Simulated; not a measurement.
# Mending a single-point calculation on MgO

System: MgO (Pm, 4 atoms in the cell).
Method of the first run: DFT, lda+u, plane waves, PAW.

The structure derives from a Materials Project entry. Text and figures count atoms from 1; the logs count them from 0 in places.

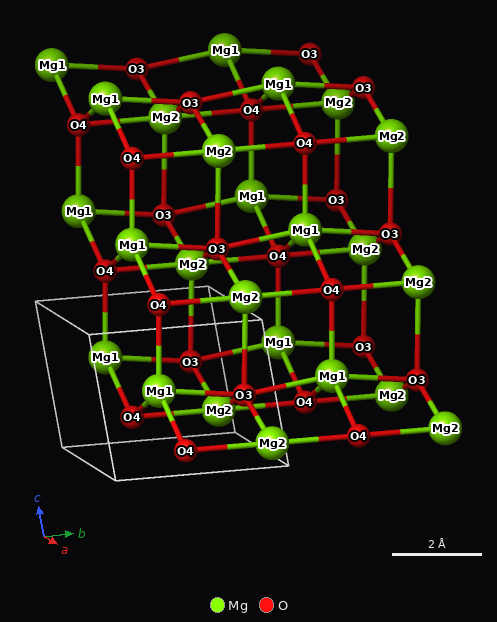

Figure 1. The structure (ball-and-stick view of the cell of the calculation, set on other vectors, repeated 2 × 2 × 3, seen slightly off an axis; atoms are numbered from 1 in the order of the input). Near neighbours in the crystal (not all of them lie inside the picture): Mg has 5 O at 1.81 to 2.30 Å; O has 5 Mg at 1.81 to 2.30 Å.

The input, the first run:
```yaml
crystal:
  lattice:
    - [3.4841042127, 0.0, 0.0]
    - [-1.7420521064, 3.0173227576, 0.0]
    - [0.0, 0.0, 4.1856875957]
  atoms:
    - { symbol: Mg, position: [0.6666666667, 0.3333333333, 0.75] }
    - { symbol: Mg, position: [0.3333333333, 0.6666666667, 0.25] }
    - { symbol: O, position: [0.6923999805, 0.2630286124, 0.25] }
    - { symbol: O, position: [0.3333333333, 0.6666666667, 0.75] }
basis:
  ecutwfc: 500
kpoints:
  mp_grid: { grid: [6, 6, 6] }
hamiltonian:
  xc: lda+u
scf:
  occupations: { method: gaussian, width: 0.05 }
  max_iter: 60
output:
  forces: true
  eigenvalues: true
  stress: true
```

Launched with:
```bash
dft run input.yaml --threads 1 --pin off --max-ram 2560MiB --backend cpu --events-out ev --progress --plain --runs-dir out
```

Hardware: 1 thread of Arm Neoverse V2, 112 GiB of memory available, shared host.

Output (the first run):
```
Error: YAML parse error: error: line 16 column 7: hamiltonian.xc: unknown variant `lda+u`, expected one of `lda`, `lda-pw`, `pw92`, `pbe`, `pbesol`, `rpbe`, `revpbe`, `blyp`, `pbe0`, `revpbe0`, `b3lyp`, `b3lyp5`, `hse06`, `wpbeh`, `hiss`, `lc_wpbe`, `cam_b3lyp`, `hf`, `r2scan`, `r2scanh`, `r2scan0`, `r2scan50`
  --> <input>:16:7
   |
14 |   mp_grid: { grid: [6, 6, 6] }
15 | hamiltonian:
16 |   xc: lda+u
   |       ^ hamiltonian.xc: unknown variant `lda+u`, expected one of `lda`, `lda-pw`, `pw92`, `pbe`, `pbesol`, `rpbe`, `revpbe`, `blyp`, `pbe0`, `revpbe0`, `b3lyp`, `b3lyp5`, `hse06`, `wpbeh`, `hiss`, `lc_wpbe`, `cam_b3lyp`, `hf`, `r2scan`, `r2scanh`, `r2scan0`, `r2scan50`
17 | scf:
18 |   occupations: { method: gaussian, width: 0.05 }
   |
```

What should be changed in this input?

Answer. A setting was made wrong on purpose: an unknown functional (`hamiltonian.xc`). The program refused the input: “YAML parse error: error: line 16 column 7: hamiltonian.xc: unknown variant `lda+u`, expected one of `lda`, `lda-pw`, `pw92`, `pbe`, `pbesol`, `rpbe`, `revpbe`, `blyp`, `pbe0`, `revpbe0`, `b3lyp`, `b3lyp5`, `hse06`, `wpbeh`, `hiss`, `lc_wpbe`, `cam_b3lyp`, `hf`, `r2scan`, `r2scanh`, `r2scan0`, `r2scan50` --> …”

A run of the same system that converges differs from this input as follows (lines with − go, lines with + come):
```diff
-  xc: lda+u
+  xc: r2scan
-  max_iter: 60
```

Output, shortened to warnings, some set-up lines, iterations and results (the second run):
```
Basis set: ecut = 500 eV, 1131 PW (Γ), exchange–correlation on 108×108×128 points (64 copies of the dense FFT grid, shifted against one another)
Symmetry: 2 space group operations
k-points: 80 of 216 (time reversal used)
Initial density: superposition of atomic densities (neutral atoms: chi_scale 0, normalization atom), corrected by the library's trained network
[...]
SCF iter   1: F=—  HF=-4995.854224 eV  |F-HF|=—  |Δ(HF+E_count)|=         —  Δρ=9.31e-3  dr2=2.10e-2  dr2_τ=1.46e-1  ethr=1.77e-3  ⟨swp⟩=6.0  Hψ=7702  notcnv=0
SCF iter   2: F=—  HF=-4995.994111 eV  |F-HF|=—  |Δ(HF+E_count)|=   1.40e-1  Δρ=4.69e-3  dr2=5.98e-3  dr2_τ=3.73e-4  ethr=6.58e-5  ⟨swp⟩=2.8  Hψ=3937  notcnv=0
SCF iter   3: F=—  HF=-4995.994192 eV  |F-HF|=—  |Δ(HF+E_count)|=   8.08e-5  Δρ=1.61e-3  dr2=4.13e-4  dr2_τ=7.16e-5  ethr=1.87e-5  ⟨swp⟩=2.7  Hψ=2818  notcnv=0
SCF iter   4: F=—  HF=-4995.994224 eV  |F-HF|=—  |Δ(HF+E_count)|=   3.22e-5  Δρ=5.38e-4  dr2=1.40e-4  dr2_τ=2.09e-5  ethr=1.29e-6  ⟨swp⟩=2.0  Hψ=2239  notcnv=0
SCF iter   5: F=—  HF=-4995.994193 eV  |F-HF|=—  |Δ(HF+E_count)|=   3.12e-5  Δρ=1.02e-4  dr2=2.90e-6  dr2_τ=4.05e-7  ethr=4.38e-7  ⟨swp⟩=2.0  Hψ=2177  notcnv=0
SCF iter   6: F=—  HF=-4995.994195 eV  |F-HF|=—  |Δ(HF+E_count)|=   1.78e-6  Δρ=3.09e-5  dr2=2.97e-7  dr2_τ=3.91e-8  ethr=9.06e-9  ⟨swp⟩=2.5  Hψ=2483  notcnv=0
SCF iter   7: F=-4995.994195 eV  HF=-4995.994195 eV  |F-HF|=1.05e-8  |Δ(HF+E_count)|=   2.05e-8  Δρ=1.19e-5  dr2=4.83e-8  dr2_τ=5.14e-9  ethr=3.13e-10  ⟨swp⟩=5.0  Hψ=6317  …
SCF 1 converged in 7 iterations: F = -4995.994195 eV  dr2 = 4.83e-8
SCF converged after 7 iterations
Free energy (F): -4995.994195 eV
Harris-Foulkes:  -4995.994195 eV  (|F-HF|=1.05e-8)
Internal energy: -4995.994195 eV  (E = F + TS)
E sigma→0 (E₀):  -4995.994195 eV
Fermi energy:    7.824293 eV
--- Per-component energies (eV) ---
  E_band       = -684.563906
  E_kinetic    = 512.437561
  E_local      = -3664.122214  (includes V_loc(G=0)·N_el)
  E_nonlocal   = 285.511047
  E_hartree    = 1308.717590
  E_xc         = -205.799111
  E_vxc        = -297.378058  (∫ρ·V_xc dr)
  E_paw        = -911.509058  (= ΣΔE_a)
  E_vpaw       = -157.940539  (= ΣTr[D̂ρ^β])
  E_aug_tail   = 0.002073  (compensation charges beyond the density's cutoff)
  E_vtau       = 19.492378  (kinetic-family band-sum trace: ∫τ·v_τ [+ j·A + Jᵃ·Aᵃ] dr)
  E_ewald      = -2321.115784
  E_core_change = -0.116298  (= ΣΔE_core)
  E_smearing   = -0.000000  (= −TS)
  E_closure    = 0.000000  (closes the sum)
  Σ components = -4995.994195   (vs F -4995.994195, Δ=0.00e0)
--- Forces (eV/Å), atoms counted from 1 ---
  atom   1  Mg     0.38811514    -0.37884242     0.00000000
  atom   2  Mg     0.45474930    -1.97001705     0.00000000
  atom   3  O     -1.10119056     2.75124500     0.00000000
  atom   4  O      0.25832490    -0.40243000     0.00000000
  max |Σ_I F_I| component: 4.45e-5 eV/Å
--- Stress (GPa, compression-positive) ---
       -3.067295       6.416837       0.000000
        6.416863      13.282453       0.000000
        0.000000       0.000000       0.561804
  P = ⅓ Tr σ = 3.5923 GPa (35.923 kbar)
```

The two runs side by side:

| quantity | the first run | the second run |
| --- | --- | --- |
| outcome | refused | converged |
| free energy per atom (eV) | – | −1248.9985 |
| gap on the mesh (eV) | – | 3.91 |
| pressure (GPa) | – | 3.59 |
| volume per atom (Å³) | – | 11.00 |
| largest force (eV/Å) | – | 2.963 |
| SCF iterations | – | 7 |
| irreducible k-points | – | 80 |
| plane waves at Γ | – | 1131 |
